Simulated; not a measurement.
System: SnO₂, space group I4_1/amd (No. 141).

Structure:
```
CELL_PARAMETERS angstrom
-1.99954 1.99954 5.10209
1.99954 -1.99954 5.10209
1.99954 1.99954 -5.10209
ATOMIC_POSITIONS crystal
Sn 0.75000 0.25000 0.50000
Sn 0.00000 0.00000 0.00000
O 0.79637 0.79637 0.00000
O 0.95363 0.45363 0.50000
O 0.20363 0.20363 0.00000
O 0.54637 0.04637 0.50000
```

Displacement pattern for amplitude 1 (x, y, z for each atom, in the order of the cell):
```
atom     x      y     z
 Sn1  0.00   0.91  0.00
 Sn2  0.00  -0.91  0.00
  O3  0.00   1.00  0.00
  O4  0.00  -1.00  0.00
  O5  0.00   0.49  0.00
  O6  0.00  -0.49  0.00
```

Computed with an electronic-structure code: a normal mode of the cell frozen into a crystal at growing amplitude, by plane-wave density functional theory with PAW datasets, free energies less that of the undisturbed cell; scalar-relativistic. Level: r2SCAN, no spin polarisation.

```csv
setting,value
wave cutoff,500 eV
k mesh,10×10×10
occupations,Gaussian
smearing width,0.05 eV
k shift,"(0, 0, 0) (mesh steps)"
start,relaxed
```

The points at mode amplitude −0.225, −0.075, 0.15 and 0.3 follow from computed ones by symmetry.

Describe the result: the energy change against mode amplitude. The mode amplitude takes the values −0.3000, −0.2250, −0.1500, −0.0750, 0.0000, 0.0375, 0.0750, 0.1125, 0.1500, 0.1875, 0.2250, 0.2625, 0.3000 Å.

The energy rises on both sides of the starting structure, which is therefore the lowest of these points. The energy change is 989.0 meV/cell at mode amplitude −0.3000 Å and 989.0 meV/cell at 0.3000 Å; the lowest computed point is at mode amplitude 0.0000 Å (0.0 meV/cell), in a single well. The harmonic force constant k (E = k x²/2 near the start) is 20.5 eV/Å². The phonon wavenumber is 153 cm⁻¹.

```csv
"mode amplitude, largest move (Å)",energy change (meV/cell)
-0.3000,989.0
-0.2250,541.5
-0.1500,235.2
-0.0750,57.9
0.0000,0.0
0.0375,14.4
0.0750,57.9
0.1125,131.1
0.1500,235.2
0.1875,371.4
0.2250,541.5
0.2625,746.9
0.3000,989.0
```

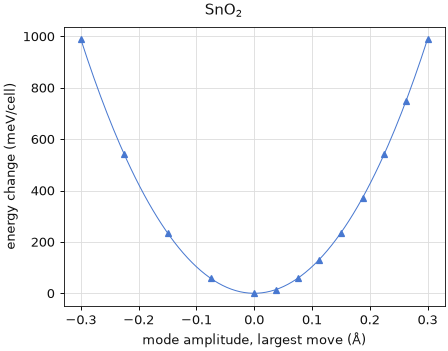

Run times: 9 of the runs behind this (r2SCAN single point; inputs of 6 atoms) took 15 to 28 s of wall time each (median 20 s), on 2 threads of Arm Neoverse V2 or Intel Xeon 6975P-C (Granite Rapids). Launch command: `dft run input.yaml --threads 2 --pin off --max-ram 5120MiB --backend cpu --events-out ev --progress --plain --runs-dir out`. The hosts were shared, and the program was a development build.
